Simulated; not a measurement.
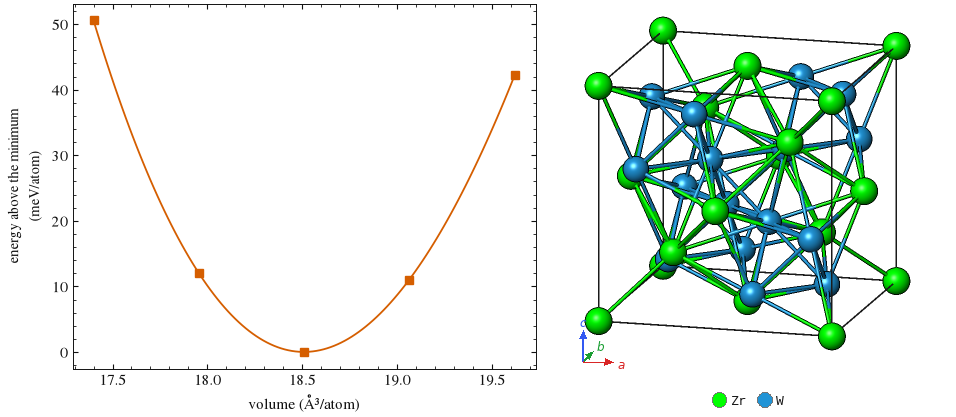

The plot gives the computed energy above the minimum against volume for ZrW₂, space group Fd-3m (No. 227). The conventional cell is drawn beside the plot.

The given structure:
```xyz
6
Lattice="0.0000 3.8151 3.8151 3.8151 0.0000 3.8151 3.8151 3.8151 0.0000" Properties=species:S:1:pos:R:3 pbc="T T T"
Zr    3.8151    3.8151    3.8151
Zr    5.7227    5.7227    5.7227
W     0.9538    0.9538    0.9538
W     0.9538    2.8614    2.8614
W     2.8614    2.8614    0.9538
W     2.8614    0.9538    2.8614
```

Calculation: third-order Birch-Murnaghan fit to density functional energies at scaled volumes of the given relaxed cell, shape and atoms relaxed at each volume (as far as symmetry leaves them free); energies count from the fitted minimum; plane waves with PAW datasets, Γ-centred k mesh. Level: r2SCAN, no spin polarisation.

- wave cutoff: 500 eV
- k mesh: 8×8×8
- occupations: Gaussian
- smearing width: 0.1 eV

From this curve and the settings, what does the calculation give for the pressure at the same points?

The pressure falls from 15.35 GPa at volume 17.400 Å³/atom to −11.62 GPa at 19.621 Å³/atom, and changes sign near 18.51 Å³/atom.

```
volume (Å³/atom)  pressure (GPa)
          17.400           15.35
          17.955            7.11
          18.510           -0.02
          19.066           -6.23
          19.621          -11.62
```

Wall times with 6 atoms in the input, where recorded: r2SCAN single point (4 runs), 19 s each; r2SCAN cell relaxation, 85 s. They ran on one thread of Arm Neoverse V2. Launch command: `dft run input.yaml --threads 1 --pin off --max-ram 2560MiB --backend cpu --events-out ev --progress --plain --runs-dir out`. This isn't a like-for-like benchmark. The hosts were shared, and the program was a development build.
